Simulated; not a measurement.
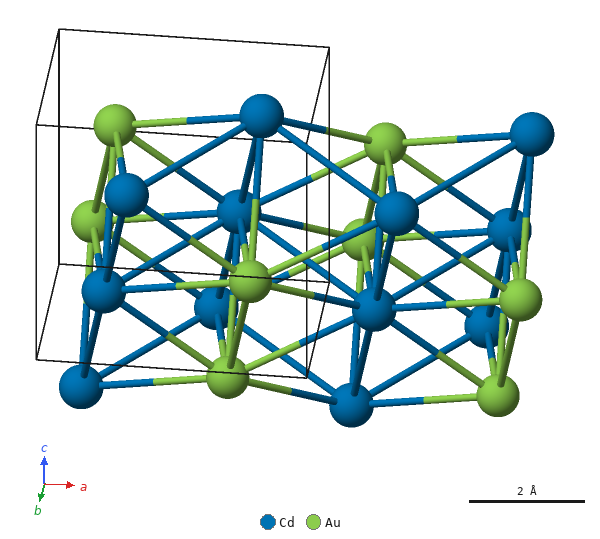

This is a symmetric starting cell of CdAu. Style: ball-and-stick. Shown: the cell of the calculation, repeated 2 × 2 × 1 with one cell outlined, from a free direction.

Level of theory: DFT PBE, scalar-relativistic, plane waves, PAW. (plane-wave cutoff 420 eV; k-point mesh 10 × 14 × 10; occupations gaussian; smearing width 0.1 eV; no spin polarisation)

Change: The cell is strained by +2.0 % along a, +1.5 % along b, −1.2 % along c (volume +2.2 %) and atoms are displaced by up to 0.07 Å (root mean square over those that move 0.06 Å) relative to the cell. No relaxation follows. The starting cell wasn't computed here and needn't be at equilibrium, so the pressure needn't be due to the change alone.

**What is the effect?**

Some distances before and after: Cd–Cd 3.003 → 3.119 Å, Au–Cd 2.899 → 2.792 to 2.981 Å, Cd–Cd 3.154 → 3.200 Å, Au–Au 3.154 → 3.200 Å. The space group stays Pmma (No. 51). The pressure is 4.9 GPa (not all of it need come from the change, since the unchanged cell can be under pressure at this level too). The principal stresses (compression positive) are 7.2 GPa along c, 4.7 GPa along b, 2.7 GPa along a. The largest forces, 0.66 eV/Å, act on 2 Au atoms of the calculation's cell. The forces mostly point back along the displacements (cosine −0.92).

Drawn alike, the variant:

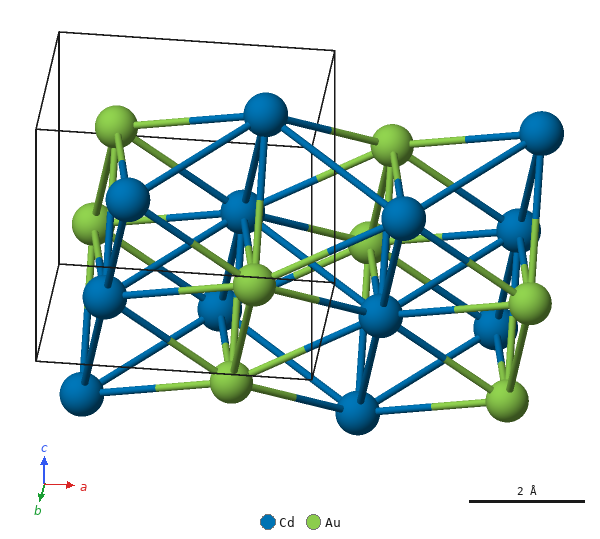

The PBE single point behind this (4 atoms in its input) took 2 min on one thread (processor not recorded). Launch command: `dft run input.yaml --threads 1 --pin off --max-ram 1331MiB --backend cpu --events-out ev --progress --plain --runs-dir out`. The program was a development build.
